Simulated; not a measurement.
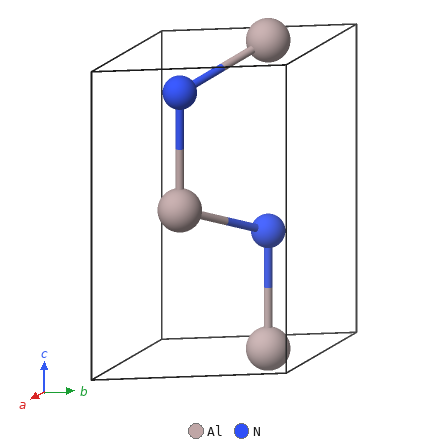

System: AlN, space group P6_3mc (No. 186). The picture shows the conventional cell.

The given structure:
```yaml
crystal:
  lattice:
    - [3.13025, 0.00000, 0.00000]
    - [-1.56512, 2.71087, 0.00000]
    - [0.00000, 0.00000, 5.01799]
  atoms:
    - { symbol: Al, position: [0.33333, 0.66667, 0.99923] }
    - { symbol: Al, position: [0.66667, 0.33333, 0.49923] }
    - { symbol: N, position: [0.33333, 0.66667, 0.38077] }
    - { symbol: N, position: [0.66667, 0.33333, 0.88077] }
```

How it was computed, with an electronic-structure code: optical phonons of an insulator on the approach to the zone centre along x, y and z with the field of polar modes, imaginary frequencies are negative; plane waves with PAW datasets. Level: PBE, no spin polarisation.

```
    setting    value
wave cutoff   420 eV
     k mesh  12×12×6
occupations    fixed
   pressure    0 GPa
```

What does the calculation give for the polar optical modes, transverse and longitudinal, for each direction of approach to the zone centre?

Along x the polar lines lie at 593.6, 647.8, 881.9 cm⁻¹; along y the polar lines lie at 593.6, 647.8, 881.9 cm⁻¹; along z the polar lines lie at 647.8, 858.8 cm⁻¹ (lines above 2 % of the strongest).

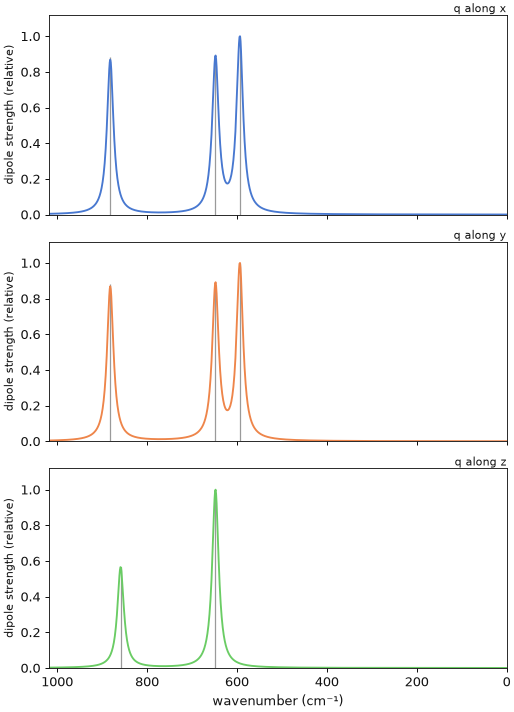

Lines are broadened by Lorentzians of 17 cm⁻¹ full width; each panel is scaled to its strongest line.

The PBE phonon run behind this took 5 min of wall time on one thread of Arm Neoverse V2, with a peak memory of 1.1 GiB. The command was `dft run input.yaml --threads 1 --pin off --max-ram 3072MiB --backend cpu --events-out ev --progress --plain --runs-dir out`. The host was shared with other jobs. The program was a development build.
